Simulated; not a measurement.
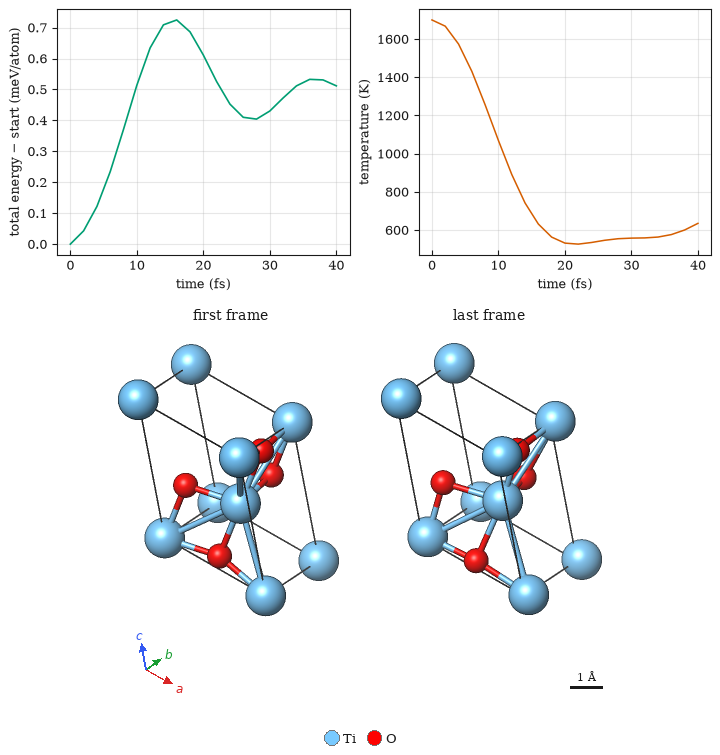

Molecular dynamics of a 6-atom cell of TiO2 (built on the measured structure type), 40 fs long. The picture is a ball-and-stick view of the reduced simulation cell, seen slightly off an axis. Bonds to atoms that aren't drawn are left out. Lengths and directions refer to the drawn axes.

All numbers below come from an electronic-structure code, DFT, PBEsol, plane waves, PAW. Set-up: plane-wave cutoff 420 eV; k-point mesh 6 × 6 × 6; Fermi-Dirac smearing 0.146 eV; constant energy (NVE); velocities drawn for 1700 K; time step 2 fs.

Is this trajectory numerically sound?

The total energy stays between 0 and 0.72 meV per atom of its start. A straight-line fit has a slope that amounts to +0.32 meV per atom over 40 fs (0.4 % of the mean kinetic energy), and the ripple about it is 0.4 % of the kinetic energy's fluctuation. With a drift under 2 % and a ripple under 7 %, the integration is accurate. The mean temperature in the second half is 562 K (standard deviation 31 K). The first frame carries almost no forces, so kinetic energy first flows into potential energy: the temperature drops from 1700 to 526 K within 22 fs, and without a thermostat its mean stays below the start. The potential energy in the second half lies on average 123 meV per atom above the first frame.

The run took 2.8 min on 4 threads of Arm Neoverse N1, with other jobs on the host, peak memory 0.58 GiB.
